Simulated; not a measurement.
The calculation's input:

```
crystal:
  lattice:
    - [3.2498074647, 0.0, 0.0]
    - [-1.6249037323, 2.8144158218, 0.0]
    - [0.0, 0.0, 22.1820353282]
  atoms:
    - { symbol: Mo, position: [0.6666666667, 0.3333333333, 0.4502804] }
    - { symbol: Mo, position: [0.3333333333, 0.6666666667, 0.15159088] }
    - { symbol: Se, position: [0.3333333333, 0.6666666667, 0.3745676] }
    - { symbol: Se, position: [0.3333333333, 0.6666666667, 0.52593652] }
    - { symbol: S, position: [0.6666666667, 0.3333333333, 0.22068462] }
    - { symbol: S, position: [0.6666666667, 0.3333333333, 0.08254398] }
hamiltonian:
  xc: r2scan
  pseudopotentials: { kind: paw }
kpoints:
  mp_grid: { grid: [9, 9, 2] }
  band_path:
    path:
      - [[0.0, 0.0, 0.0], [0.5, 0.0, 0.0], [0.3333333333, 0.3333333333, 0.0], [0.0, 0.0, 0.0], [0.0, 0.0, 0.5], [0.5, 0.0, 0.5], [0.3333333333, 0.3333333333, 0.5], [0.0, 0.0, 0.5]]
      - [[0.5, 0.0, 0.5], [0.5, 0.0, 0.0]]
      - [[0.3333333333, 0.3333333333, 0.0], [0.3333333333, 0.3333333333, 0.5]]
    npoints: 14
scf:
  occupations: { method: fermi_dirac, width: 0.05 }
  n_extra_bands: 15
output:
  forces: true
  stress: true
  eigenvalues: true
  fatbands: false
  write_density: true
  write_potential: true
  elf: true
  volumetric_format: npy
```

Run with:

```sh
dft run input.yaml --threads 2 --pin off --max-ram 5632MiB --backend cpu --events-out ev --progress --plain --runs-dir out
```

Below, planes, directions and counts refer to the conventional cell (a = 3.25 Å, b = 3.25 Å, c = 22.18 Å, α = 90.00°, β = 90.00°, γ = 120.00°).

Space group P3m1; a cell that goes back to a database of computed crystals (as listed there, or changed since), not necessarily the ambient phase.

Method: Kohn-Sham DFT of a periodic cell, r2SCAN, built-in PAW.

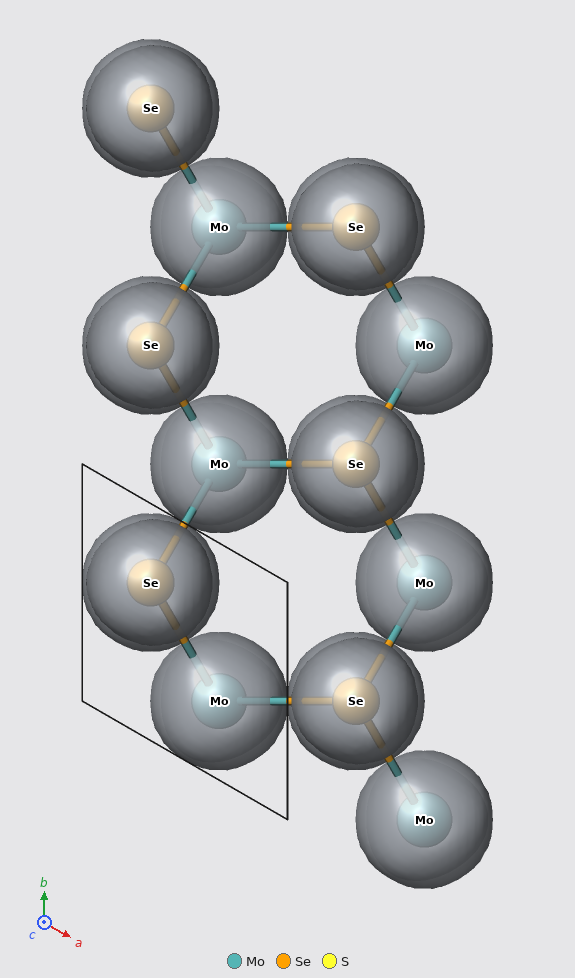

MoSeS. Isosurface of the valence electron density at 0.8 e/Å³ (grey), seen along the c axis. Sticks mark near contacts.

Core electrons are frozen (PAW), and the valence fields are smoothed inside the atomic spheres.

### Which contacts does the surface bridge?

At this value the density breaks into separate islands; it holds about 65 % of the electrons treated as valence (semicore included). It bridges none of the near contacts. It is pinched off along the sampled Mo–S (2.42 Å) and Mo–Se (2.52 Å) contacts. On the grid the lowest density along these lines, outside the cores, is 0.6 e/Å³ (Mo–S, 2.42 Å) and 0.55 e/Å³ (Mo–Se, 2.52 Å).

### Metal or insulator at this level of theory?

It is gapped, with a Kohn–Sham gap of 0.76 eV at the computed k-points, an upper bound to the gap of this method.

Timing: a run of the r2SCAN band structure behind this (6 atoms in its input) took 1.7 min of wall time on 2 threads of Arm Neoverse V1, with a peak memory of 1.4 GiB. The host was shared, so the time is rough. The program was a development build.
